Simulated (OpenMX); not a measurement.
```
CELL_PARAMETERS angstrom
3.33284 0.00000 0.00000
-1.66642 2.88632 0.00000
0.00000 0.00000 5.64987
ATOMIC_POSITIONS crystal
Sc 0.33474 0.67270 0.27342
Sc 0.66439 0.32179 0.70835
C 0.00289 0.00530 0.49429
```

Space group P1; a structure from a database of computed crystals, not necessarily the ambient phase; changed on purpose from its base cell (atoms moved at random by about 0.05 A); not relaxed (largest force 0.4 eV/Å).

Method: OpenMX 3.8.5, Kohn-Sham DFT of a periodic cell, PBE, OpenMX 2013 PBE set.

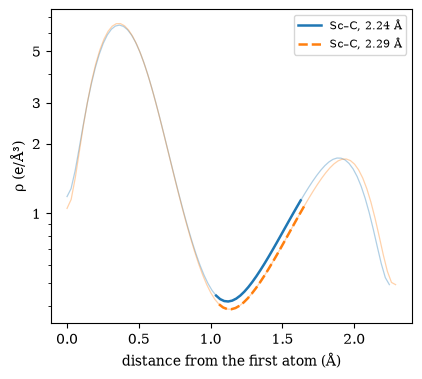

Sc₂C. Valence charge density (pseudo) along straight lines between neighbouring atoms. Thin, pale parts lie inside the atomic spheres.

In a pseudopotential calculation such maps are meaningful between the atoms, not at the nuclei.

**What can be read from the curves?**

Sc–C (2.24 Å): the density is about 0.42 e/Å³ at the midpoint.
Sc–C (2.29 Å): ρ at the midpoint is about 0.39 e/Å³.

Timing: the PBE single point behind this (3 atoms in its input) took 45 s on one thread of Arm Neoverse V2. Command: `openmx Sc2C.dat -nt 1 > Sc2C.std`. The host was shared, so the time is rough.
